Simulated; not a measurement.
```
CELL_PARAMETERS angstrom
4.33300 0.00000 0.00000
0.00000 4.33300 0.00000
0.00000 0.00000 30.74933
ATOMIC_POSITIONS crystal
Pb 0.50000 0.00000 0.46075
O 0.00000 0.00000 0.50000
O 0.50000 0.50000 0.50000
Pb 0.00000 0.50000 0.53925
```

Not relaxed (largest force 1.2 eV/Å).

The calculation used DFT PBE+D3(BJ), scalar-relativistic, plane waves, PAW.

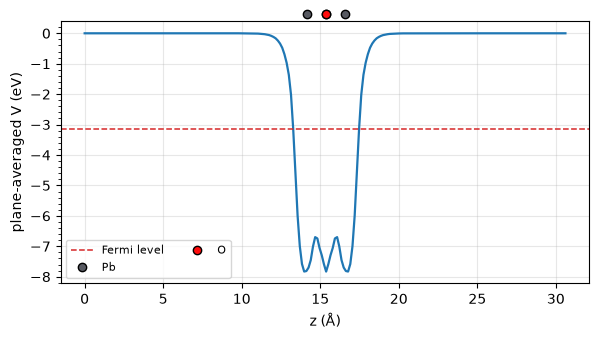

PbO (slab). Plane average of the electrostatic potential (local pseudopotential plus Hartree) felt by an electron across the slab. Circles mark the heights of the atoms.

In a PAW calculation such maps are meaningful between the atoms, not at the nuclei.

How far above the Fermi level of the calculation is the vacuum level?

Answer. 3.1 eV. The slab has a gap, so where the Fermi level lies in it, or at its edge, is a convention, and this isn't a work function in the metallic sense.

How thick is the slab, and how wide the vacuum?

Answer. The outermost nuclei are 2.4 Å apart, in 3 atomic planes; the rest of the cell's height, 28.3 Å, is vacuum.

Time and hardware: the PBE+D3(BJ) single point behind this (4 atoms in its input) took 9.1 s on one thread of Intel Xeon Platinum 8375C (Ice Lake), with a peak memory of 0.66 GiB. The host was shared with other jobs. The program was a development build.
